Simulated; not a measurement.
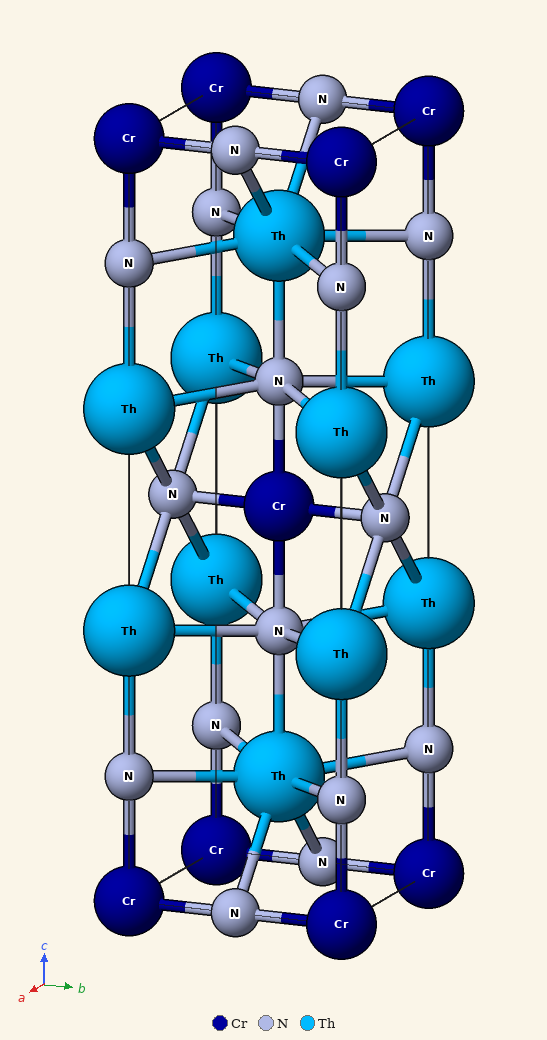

This ball-and-stick model is shown slightly off an axis. One conventional unit cell is framed, with atoms on its boundary repeated.

Size of the cell: a = 3.58 Å, b = 3.79 Å, c = 12.91 Å, α = 90.00°, β = 90.00°, γ = 90.00°.

### Determine the stoichiometry.

Th2CrN3. The cell holds 4 Th, 2 Cr, 6 N, counting shared atoms by their share.

### What kind of lattice is this?

Body-centred orthorhombic.

### Which of the 230 space groups is it?

Immm (No. 71), with Cr on 2a, N on 4i, N on 2d and Th on 4i.

### Describe the environment of the Th atoms.

Seven N at about 2.5 to 2.6 Å.

### Which atoms are bonded to Cr?

Each Cr has four N in a distorted square planar arrangement at about 1.9 to 2.1 Å.

Its origin is a structure listed in the Materials Project. It was relaxed with the program, DFT PBEsol, scalar-relativistic, plane waves, PAW under a constraint or pressure on the cell, so some stress remains.

At this level of theory the cell isn't at rest (stretched, at -7 GPa), so its distances can differ from those at equilibrium, the more so the softer the solid.

Run time: the PBEsol fixed-volume relaxation behind this (6 atoms in its input) needed 36 s (wall time) on 4 threads of Arm Neoverse V2, with a peak memory of 0.77 GiB. The host was shared with other jobs. The program was a development build.
